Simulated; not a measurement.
# Si$_{17}$C$_{16}$: geometry relaxation (part 1 of 4)

System: Si$_{17}$C$_{16}$ (slab, 33 atoms in the cell).
Method: DFT PBE, scalar-relativistic, plane waves, PAW, PAW set soft_1, spin-polarised.

The structure derives from an entry of the Crystallography Open Database. The input holds or restrains some coordinates. Forces given for the steps count only the free coordinates. Figures and captions count atoms from 1; the log counts them from 0 in places.

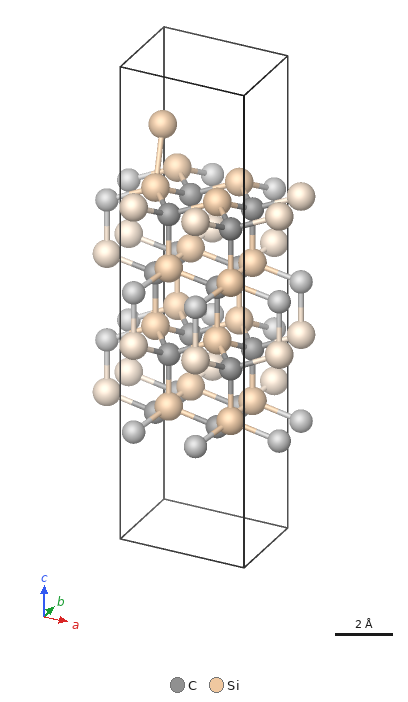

Fig. 1: The structure as given in the input (ball-and-stick view of the cell of the calculation, with the vacuum cut short, seen slightly off an axis; neighbours outside the cell are drawn fainter). An atom can appear more than once, as a periodic image.

The input:
```yaml
crystal:
  lattice:
    - [6.184029488, 0.0, 0.0]
    - [-3.092014744, 5.3555266343, 0.0]
    - [0.0, 0.0, 23.7342141321]
  atoms:
    - { symbol: C, position: [0.1666666667, 0.3333333333, 0.1685330712] }
    - { symbol: C, position: [0.1666666667, 0.8333333333, 0.1685330712] }
    - { symbol: C, position: [0.6666666667, 0.3333333333, 0.1685330712] }
    - { symbol: C, position: [0.6666666667, 0.8333333333, 0.1685330712] }
    - { symbol: Si, position: [0.3333333333, 0.1666666667, 0.1950687193] }
    - { symbol: Si, position: [0.3333333333, 0.6666666667, 0.1950687193] }
    - { symbol: Si, position: [0.8333333333, 0.1666666667, 0.1950687193] }
    - { symbol: Si, position: [0.8333333333, 0.6666666667, 0.1950687193] }
    - { symbol: C, position: [0.3333333333, 0.1666666667, 0.2754213997] }
    - { symbol: C, position: [0.3333333333, 0.6666666667, 0.2754213997] }
    - { symbol: C, position: [0.8333333333, 0.1666666667, 0.2754213997] }
    - { symbol: C, position: [0.8333333333, 0.6666666667, 0.2754213997] }
    - { symbol: Si, position: [0.1666666667, 0.3333333333, 0.3019570478] }
    - { symbol: Si, position: [0.1666666667, 0.8333333333, 0.3019570478] }
    - { symbol: Si, position: [0.6666666667, 0.3333333333, 0.3019570478] }
    - { symbol: Si, position: [0.6666666667, 0.8333333333, 0.3019570478] }
    - { symbol: C, position: [0.1666666667, 0.3333333333, 0.383588365] }
    - { symbol: C, position: [0.1666666667, 0.8333333333, 0.383588365] }
    - { symbol: C, position: [0.6666666667, 0.3333333333, 0.383588365] }
    - { symbol: C, position: [0.6666666667, 0.8333333333, 0.383588365] }
    - { symbol: Si, position: [0.3333333333, 0.1666666667, 0.4085725938] }
    - { symbol: Si, position: [0.3333333333, 0.6666666667, 0.4085725938] }
    - { symbol: Si, position: [0.8333333333, 0.1666666667, 0.4085725938] }
    - { symbol: Si, position: [0.8333333333, 0.6666666667, 0.4085725938] }
    - { symbol: C, position: [0.3333333333, 0.1666666667, 0.491583249] }
    - { symbol: C, position: [0.3333333333, 0.6666666667, 0.491583249] }
    - { symbol: C, position: [0.8333333333, 0.1666666667, 0.491583249] }
    - { symbol: C, position: [0.8333333333, 0.6666666667, 0.491583249] }
    - { symbol: Si, position: [0.1666666667, 0.3333333333, 0.5154674203] }
    - { symbol: Si, position: [0.1666666667, 0.8333333333, 0.5154674203] }
    - { symbol: Si, position: [0.6666666667, 0.3333333333, 0.5154674203] }
    - { symbol: Si, position: [0.6666666667, 0.8333333333, 0.5154674203] }
    - { symbol: Si, position: [0.1666666667, 0.5, 0.6028408479], spin: 2.0 }
basis:
  ecutwfc: 420
kpoints:
  mp_grid: { grid: [6, 6, 1] }
hamiltonian:
  xc: pbe
  pseudopotentials: { kind: paw, paw: { folder: soft_1 } }
scf:
  occupations: { method: gaussian, width: 0.05 }
output:
  forces: true
  eigenvalues: true
  populations: true
  write_density: true
  write_potential: true
  elf: true
  volumetric_format: npy
magnetization:
  spin_polarized: true
relax:
  adjacent_minimum: "off"
  f_tol: 0.025
  max_steps: 16
  constraints:
    - { sites: [0, 1, 2, 3, 4, 5, 6, 7, 8, 9, 10, 11, 12, 13, 14, 15, 16, 17, 18, 19, 20, 21, 22, 23, 24, 25, 26, 27, 28, 29, 30, 31] }
    - { sites: [32], fix: xy }
efield:
  axis: 3
  dipole_correction: true
  ramp_width: 0.04
```

Machine: 4 threads of Arm Neoverse V2, 24 GiB of memory available, shared host.

Launched with:
```bash
dft run input.yaml --threads 4 --pin off --max-ram 12288MiB --backend cpu --events-out ev --progress --plain --runs-dir out
```

Log:
```
Engine: dft, aarch64-unknown-linux-gnu
Pseudopotentials: kind: paw
Pseudopotential: C, paw, valence charge 4, recommended cutoff 420 eV (normal), [file]
Pseudopotential: Si, paw, valence charge 4, recommended cutoff 420 eV (normal), [file]
Functional definition: PBE
  parameter kappa = 0.804
  parameter beta = 0.06672455060314922
  exchange = pbe_x(kappa = kappa, mu = beta*pi^2/3)
  correlation = pbe_c(beta = beta)
Crystal: 33 atoms, lattice volume = 786.047 Å³
Basis set: ecut = 420 eV, 15385 PW (Γ), exchange–correlation on 90×90×320 points (8 copies of the dense FFT grid, shifted against one another)
Bands: 100, of which v1, the nominal top of the filled ones, is band 66 counted from 1 (65 counted from 0)
Symmetry: 1 space group operations
k-points: 20 of 36 (time reversal used)
Non-local potential: C, projectors of the file, l = 0: 2, l = 1: 2, l = 2: 1
Non-local potential: Si, projectors of the file, l = 0: 2, l = 1: 2, l = 2: 1
PAW form: soft (Blöchl's): semilocal exchange-correlation on the pseudo side does not see the compensation charge
PAW one-centre angular grid: C, 110 points (default); XC on 64 Gauss nodes
PAW one-centre angular grid: Si, 110 points (default); XC on 64 Gauss nodes
Initial density: superposition of atomic densities (neutral atoms: chi_scale 0, normalization atom)
Starting moments: Σ|m| = 2 μB on 1 of 33 sites
Initial wavefunctions: pseudopotential atomic-orbital guess
Functional: x = pbe(κ = 0.804, μ = 0.2195149727645171), c = pbe(β = 0.06672455060314922)
SCF iter   1: F=—  HF=-14848.881284 eV  |F-HF|=—  |Δ(HF+E_count)|=         —  Δρ=5.20e-2 (↑5.20e-2 ↓5.06e-2)  dr2=2.81e2  dr2_m=3.08e-1  M=0.006 μB ∫|m|=0.486 μB  β_m=0.30  ethr=3.10e-3  p=0.000 e·Å  D=1.05e-7 V/Å  ΔV_dip=-0.00 eV  dr2_dipole=1.47e2  V_vac-E_F(+/−)=7.46/7.46 eV  ⟨swp⟩=8.4  Hψ=22281  notcnv=0  defer=664
efield: sawtooth ramp at fractional position 0.8657 (placed from the atoms, in the widest stretch of the axis that holds none; the zero of the levels goes with the place), width 0.0400; the density the first Hamiltonian is built on has a dipole p = 0.000 e·Å; the dipole correction subtracts the counter field D = 1.05e-7 V/Å, which shifts the + side's vacuum level by -0.00 eV against the − side's; the planar-averaged density in the ramp window peaks in size at 1.4e-7 e/Å³
preconditioner: auto → Resta (q_TF=auto, 2.026 Å⁻¹)  ε∞=2.6  [insulator: Δε(μ)=0.116 eV  Ē_g=11.972 eV  σ=0.050 eV  W_gap=0.89  n_scr=92 (ndim 8)  ℏωp=15.2 eV  f_vac=0.450  D(μ)=0.37/eV (n_scr^D=2)  ε∞_Penn≈2.6  vacuum switching on, ρ_ref=1.0e-2 e/Å³]
spin=Collinear: Resta preconditioning applied to the charge; magnetization (m = ρ↑ − ρ↓) channel mixes plain (no charge-response kernel on spin).
SCF iter   2: F=—  HF=-15110.799942 eV  |F-HF|=—  |Δ(HF+E_count)|=    2.62e2  Δρ=8.93e-2 (↑8.74e-2 ↓8.93e-2)  dr2=1.42e4  dr2_m=8.51e-2  M=0.775 μB ∫|m|=1.063 μB  β_m=0.30  ethr=3.10e-3  p=4.345 e·Å  D=1.00e0 V/Å  ΔV_dip=-23.74 eV  dr2_dipole=1.42e4  V_vac-E_F(+/−)=-4.80/18.94 eV  ⟨swp⟩=27.6  Hψ=55066  notcnv=0  defer=1214  κ⁻¹=1.0e0(r=1)
preconditioner: auto → LDOS  [metal: Δε(μ)=0.010 eV  Ē_g=12.640 eV  σ=0.050 eV  W_gap=0.12  n_scr=92 (ndim 8)  ℏωp=15.0 eV  f_vac=0.456  D(μ)=13.81/eV (n_scr^D=78)]
spin=Collinear: LDOS preconditioning applied to the charge; magnetization (m = ρ↑ − ρ↓) channel mixes plain (no charge-response kernel on spin).
SCF iter   3: F=—  HF=-14822.975721 eV  |F-HF|=—  |Δ(HF+E_count)|=    2.88e2  Δρ=2.83e-2 (↑2.83e-2 ↓2.79e-2)  dr2=3.62e1  dr2_m=2.61e-2  M=0.501 μB ∫|m|=0.712 μB  β_m=0.30  ethr=3.10e-3  p=0.423 e·Å  D=9.74e-2 V/Å  ΔV_dip=-2.31 eV  dr2_dipole=8.48e-1  V_vac-E_F(+/−)=6.32/8.63 eV  ⟨swp⟩=12.1  Hψ=27030  notcnv=0  defer=1109  κ⁻¹=3.7e-4(r=2)
SCF iter   4: F=—  HF=-14817.261379 eV  |F-HF|=—  |Δ(HF+E_count)|=    5.71e0  Δρ=1.88e-2 (↑1.88e-2 ↓1.85e-2)  dr2=3.33e1  dr2_m=1.74e-2  M=0.273 μB ∫|m|=0.522 μB  β_m=0.30  ethr=3.10e-3  p=0.472 e·Å  D=1.09e-1 V/Å  ΔV_dip=-2.58 eV  dr2_dipole=1.31e1  V_vac-E_F(+/−)=5.74/8.31 eV  ⟨swp⟩=5.3  Hψ=8483  notcnv=0  defer=1080  κ⁻¹=3.4e-5(r=3)
SCF iter   5: F=—  HF=-14817.432529 eV  |F-HF|=—  |Δ(HF+E_count)|=   1.71e-1  Δρ=1.92e-2 (↑1.92e-2 ↓1.82e-2)  dr2=1.56e2  dr2_m=2.74e-2  M=0.004 μB ∫|m|=0.149 μB  β_m=0.30  ethr=3.10e-3  p=0.254 e·Å  D=5.86e-2 V/Å  ΔV_dip=-1.39 eV  dr2_dipole=1.15e2  V_vac-E_F(+/−)=6.02/7.40 eV  ⟨swp⟩=7.7  Hψ=7576  notcnv=0  defer=1077  κ⁻¹=2.2e-5(r=4)
SCF iter   6: F=—  HF=-14814.132900 eV  |F-HF|=—  |Δ(HF+E_count)|=    3.30e0  Δρ=6.67e-3 (↑6.67e-3 ↓6.60e-3)  dr2=1.16e1  dr2_m=5.64e-3  M=0.087 μB ∫|m|=0.454 μB  β_m=0.30  ethr=3.10e-3  p=0.236 e·Å  D=5.43e-2 V/Å  ΔV_dip=-1.29 eV  dr2_dipole=5.88e0  V_vac-E_F(+/−)=6.24/7.54 eV  ⟨swp⟩=6.5  Hψ=8500  notcnv=0  defer=1096  κ⁻¹=1.0e-5(r=5)
SCF iter   7: F=—  HF=-14813.879749 eV  |F-HF|=—  |Δ(HF+E_count)|=   2.53e-1  Δρ=3.90e-3 (↑3.90e-3 ↓3.87e-3)  dr2=3.18e0  dr2_m=4.03e-3  M=0.008 μB ∫|m|=0.516 μB  β_m=0.30  ethr=3.10e-3  p=0.135 e·Å  D=3.11e-2 V/Å  ΔV_dip=-0.74 eV  dr2_dipole=8.55e-1  V_vac-E_F(+/−)=6.63/7.39 eV  ⟨swp⟩=2.4  Hψ=4352  notcnv=0  defer=1069  κ⁻¹=9.6e-7(r=6)
SCF iter   8: F=—  HF=-14813.961242 eV  |F-HF|=—  |Δ(HF+E_count)|=   8.15e-2  Δρ=5.20e-3 (↑5.20e-3 ↓4.61e-3)  dr2=1.78e1  dr2_m=5.95e-3  M=-0.171 μB ∫|m|=0.579 μB  β_m=0.30  ethr=2.41e-3  p=0.143 e·Å  D=3.30e-2 V/Å  ΔV_dip=-0.78 eV  dr2_dipole=1.17e1  V_vac-E_F(+/−)=6.41/7.22 eV  ⟨swp⟩=4.4  Hψ=4253  notcnv=0  defer=1080
Mixer restart at iter 8: flushing history
spin-set hold released at iteration 8 (site moments contracting): the magnetisation degrees of freedom join the quasi-Newton model from the next iteration; the mixer history was flushed
SCF iter   9: F=—  HF=-14813.820066 eV  |F-HF|=—  |Δ(HF+E_count)|=   1.41e-1  Δρ=4.04e-3 (↑4.04e-3 ↓3.08e-3)  dr2=8.32e0  dr2_m=1.04e-2  M=-0.386 μB ∫|m|=0.794 μB  β_m=0.65  ethr=2.41e-3  p=0.209 e·Å  D=4.80e-2 V/Å  ΔV_dip=-1.14 eV  dr2_dipole=5.41e0  V_vac-E_F(+/−)=5.99/7.14 eV  ⟨swp⟩=2.5  Hψ=4304  notcnv=0  defer=1045
density mixer auto → msr1: a metal under ldos (density of states about μ 0.98 of a free-electron gas's, 92 screened modes)
SCF iter  10: F=—  HF=-14813.763088 eV  |F-HF|=—  |Δ(HF+E_count)|=   5.70e-2  Δρ=5.50e-3 (↑5.50e-3 ↓5.40e-3)  dr2=3.37e-1  dr2_m=2.01e-1  M=-2.154 μB ∫|m|=2.648 μB  β_m=0.46  ethr=2.41e-3  p=0.354 e·Å  D=8.15e-2 V/Å  ΔV_dip=-1.93 eV  dr2_dipole=7.31e-2  V_vac-E_F(+/−)=4.97/6.91 eV  ⟨swp⟩=1.3  Hψ=3136  notcnv=0  defer=1035
SCF iter  11: F=—  HF=-14814.117351 eV  |F-HF|=—  |Δ(HF+E_count)|=   3.54e-1  Δρ=6.81e-3 (↑6.81e-3 ↓6.29e-3)  dr2=5.54e-1  dr2_m=3.01e-1  M=-3.430 μB ∫|m|=3.996 μB  β_m=0.38  ethr=2.55e-4  p=0.355 e·Å  D=8.16e-2 V/Å  ΔV_dip=-1.94 eV  dr2_dipole=4.27e-1  V_vac-E_F(+/−)=4.83/6.77 eV  ⟨swp⟩=5.7  Hψ=7704  notcnv=0  defer=1050
SCF iter  12: F=-14812.264837 eV  HF=-14814.552597 eV  |F-HF|=2.29e0  |Δ(HF+E_count)|=   4.35e-1  Δρ=3.82e-3 (↑3.82e-3 ↓2.57e-3)  dr2=1.34e0  dr2_m=6.64e-2  M=-3.839 μB ∫|m|=4.508 μB  β_m=0.80  ethr=2.55e-4  p=0.302 e·Å  D=6.95e-2 V/Å  ΔV_dip=-1.65 eV  dr2_dipole=1.08e0  V_vac-E_F(+/−)=4.81/6.46 eV  ⟨swp⟩=5.2  Hψ=6306  notcnv=0  defer=1049
SCF iter  13: F=-14814.358151 eV  HF=-14814.313055 eV  |F-HF|=4.51e-2  |Δ(HF+E_count)|=   2.40e-1  Δρ=4.99e-3 (↑4.92e-3 ↓4.99e-3)  dr2=1.27e-1  dr2_m=1.73e-1  M=-3.473 μB ∫|m|=4.180 μB  β_m=0.90  ethr=2.55e-4  p=0.265 e·Å  D=6.10e-2 V/Å  ΔV_dip=-1.45 eV  dr2_dipole=5.64e-2  V_vac-E_F(+/−)=4.90/6.35 eV  ⟨swp⟩=6.4  Hψ=7385  notcnv=0  defer=1066
SCF iter  14: F=-14814.472227 eV  HF=-14814.477592 eV  |F-HF|=5.36e-3  |Δ(HF+E_count)|=   1.65e-1  Δρ=3.36e-3 (↑3.36e-3 ↓3.24e-3)  dr2=7.05e-2  dr2_m=7.56e-2  M=-3.531 μB ∫|m|=4.415 μB  β_m=0.95  ethr=9.65e-5  p=0.219 e·Å  D=5.05e-2 V/Å  ΔV_dip=-1.20 eV  dr2_dipole=4.01e-2  V_vac-E_F(+/−)=4.92/6.12 eV  ⟨swp⟩=5.8  Hψ=6729  notcnv=0  defer=1063
SCF iter  15: F=-14814.509519 eV  HF=-14814.549213 eV  |F-HF|=3.97e-2  |Δ(HF+E_count)|=   7.16e-2  Δρ=2.27e-3 (↑2.27e-3 ↓2.11e-3)  dr2=5.86e-2  dr2_m=3.31e-2  M=-3.572 μB ∫|m|=4.605 μB  β_m=0.97  ethr=5.34e-5  p=0.192 e·Å  D=4.42e-2 V/Å  ΔV_dip=-1.05 eV  dr2_dipole=2.88e-2  V_vac-E_F(+/−)=4.92/5.97 eV  ⟨swp⟩=3.3  Hψ=6565  notcnv=0  defer=1050
SCF iter  16: F=-14814.578706 eV  HF=-14814.590157 eV  |F-HF|=1.15e-2  |Δ(HF+E_count)|=   4.09e-2  Δρ=1.13e-3 (↑1.13e-3 ↓1.04e-3)  dr2=1.60e-2  dr2_m=7.98e-3  M=-3.607 μB ∫|m|=4.829 μB  β_m=0.99  ethr=4.44e-5  p=0.163 e·Å  D=3.76e-2 V/Å  ΔV_dip=-0.89 eV  dr2_dipole=7.70e-3  V_vac-E_F(+/−)=4.94/5.83 eV  ⟨swp⟩=5.1  Hψ=6156  notcnv=0  defer=1075
SCF iter  17: F=-14814.597698 eV  HF=-14814.601885 eV  |F-HF|=4.19e-3  |Δ(HF+E_count)|=   1.17e-2  Δρ=6.05e-4 (↑6.05e-4 ↓5.69e-4)  dr2=6.19e-3  dr2_m=2.13e-3  M=-3.649 μB ∫|m|=4.959 μB  β_m=0.94  ethr=1.22e-5  p=0.154 e·Å  D=3.54e-2 V/Å  ΔV_dip=-0.84 eV  dr2_dipole=1.86e-3  V_vac-E_F(+/−)=4.95/5.79 eV  ⟨swp⟩=3.5  Hψ=6349  notcnv=0  defer=1054
SCF iter  18: F=-14814.603966 eV  HF=-14814.606125 eV  |F-HF|=2.16e-3  |Δ(HF+E_count)|=   4.24e-3  Δρ=2.20e-4 (↑2.20e-4 ↓1.82e-4)  dr2=2.42e-3  dr2_m=1.40e-4  M=-3.701 μB ∫|m|=5.065 μB  β_m=0.80  ethr=4.69e-6  p=0.143 e·Å  D=3.30e-2 V/Å  ΔV_dip=-0.78 eV  dr2_dipole=4.03e-4  V_vac-E_F(+/−)=4.95/5.74 eV  ⟨swp⟩=4.1  Hψ=8214  notcnv=0  defer=1054
SCF iter  19: F=-14814.605857 eV  HF=-14814.606190 eV  |F-HF|=3.33e-4  |Δ(HF+E_count)|=   6.45e-5  Δρ=1.16e-4 (↑1.16e-4 ↓9.74e-5)  dr2=4.83e-4  dr2_m=5.37e-5  M=-3.723 μB ∫|m|=5.087 μB  β_m=0.87  ethr=1.83e-6  p=0.141 e·Å  D=3.25e-2 V/Å  ΔV_dip=-0.77 eV  dr2_dipole=1.04e-4  V_vac-E_F(+/−)=4.96/5.73 eV  ⟨swp⟩=2.7  Hψ=6471  notcnv=0  defer=1051
SCF iter  20: F=-14814.606402 eV  HF=-14814.606437 eV  |F-HF|=3.49e-5  |Δ(HF+E_count)|=   2.47e-4  Δρ=7.07e-5 (↑7.07e-5 ↓5.76e-5)  dr2=1.18e-4  dr2_m=1.97e-5  M=-3.737 μB ∫|m|=5.083 μB  β_m=0.94  ethr=3.66e-7  p=0.141 e·Å  D=3.24e-2 V/Å  ΔV_dip=-0.77 eV  dr2_dipole=1.24e-5  V_vac-E_F(+/−)=4.96/5.73 eV  ⟨swp⟩=3.2  Hψ=5758  notcnv=0  defer=1050
SCF iter  21: F=-14814.606501 eV  HF=-14814.606532 eV  |F-HF|=3.11e-5  |Δ(HF+E_count)|=   9.48e-5  Δρ=4.72e-5 (↑4.72e-5 ↓3.48e-5)  dr2=6.54e-5  dr2_m=8.03e-6  M=-3.746 μB ∫|m|=5.077 μB  β_m=0.91  ethr=8.95e-8  p=0.141 e·Å  D=3.25e-2 V/Å  ΔV_dip=-0.77 eV  dr2_dipole=6.31e-6  V_vac-E_F(+/−)=4.96/5.73 eV  ⟨swp⟩=3.4  Hψ=6517  notcnv=0  defer=1049
SCF iter  22: F=-14814.606552 eV  HF=-14814.606569 eV  |F-HF|=1.64e-5  |Δ(HF+E_count)|=   3.69e-5  Δρ=3.65e-5 (↑3.65e-5 ↓2.65e-5)  dr2=3.76e-5  dr2_m=4.56e-6  M=-3.752 μB ∫|m|=5.075 μB  β_m=0.83  ethr=4.95e-8  p=0.141 e·Å  D=3.26e-2 V/Å  ΔV_dip=-0.77 eV  dr2_dipole=2.54e-6  V_vac-E_F(+/−)=4.96/5.73 eV  ⟨swp⟩=3.5  Hψ=6618  notcnv=0  defer=1049
SCF iter  23: F=-14814.606597 eV  HF=-14814.606604 eV  |F-HF|=6.57e-6  |Δ(HF+E_count)|=   3.52e-5  Δρ=1.99e-5 (↑1.99e-5 ↓1.36e-5)  dr2=1.10e-5  dr2_m=1.36e-6  M=-3.759 μB ∫|m|=5.074 μB  β_m=0.89  ethr=1.18e-8  p=0.141 e·Å  D=3.25e-2 V/Å  ΔV_dip=-0.77 eV  dr2_dipole=2.58e-6  V_vac-E_F(+/−)=4.96/5.73 eV  ⟨swp⟩=38.0  Hψ=64776  notcnv=0
SCF iter  24: F=-14814.606612 eV  HF=-14814.606616 eV  |F-HF|=3.65e-6  |Δ(HF+E_count)|=   1.22e-5  Δρ=1.18e-5 (↑1.18e-5 ↓1.06e-5)  dr2=5.50e-6  dr2_m=5.74e-7  M=-3.762 μB ∫|m|=5.074 μB  ethr=8.31e-9  p=0.141 e·Å  D=3.25e-2 V/Å  ΔV_dip=-0.77 eV  dr2_dipole=7.29e-7  V_vac-E_F(+/−)=4.96/5.73 eV  ⟨swp⟩=18.1  Hψ=39015  notcnv=0
at 1 of the mixer's solves, the last at iteration 11, it left a direction of its history that read negative out of its fit and stepped the other way along it
SCF 1 converged in 24 iterations: F = -14814.606612 eV  dr2 = 5.50e-6
  Residual-converged pass: ⟨swp⟩=1.0  Hψ=4161  notcnv=0  max |occ|·‖R‖ = 7.0e-9 eV (tolerance 1.0e-8 eV)  dr2=5.50e-6  dr2_m=5.74e-7  dr2_onsite=6.57e-8  max |Δocc| = 2.3e-10
  greatest PAW one-centre occupation: 0.721 electrons in one spin orbital (limit 2), on the Si atom at site 32 (counted from 0), in its partial waves of l = 0
relax step   1: F+E_penalty+E_count = -14814.60661234 eV  Δ(F+E_penalty+E_count) = +0.000e0 eV  max|allowed force component| = 3.348e-1 eV/Å  Δτ_max = 0.0000 Å  (24 SCF iters, dr2 threshold 1.56e-5 eV, accepted)
Initial density: handed on by an earlier stage of this run
Starting moments: Σ|m| = 2 μB on 1 of 33 sites; this step starts from the density that it was given
Initial wavefunctions: those handed on with the density
iter 1 solved again at ethr=1.08e-6 eV; its pass at ethr=3.10e-3 eV (dr2=1.43e-3 eV) is discarded
```

The PBE relaxation behind this (33 atoms in its input) took 8.8 min of wall time on 4 threads of Arm Neoverse V2. The machine was shared, so the time is rough. The program was a development build.
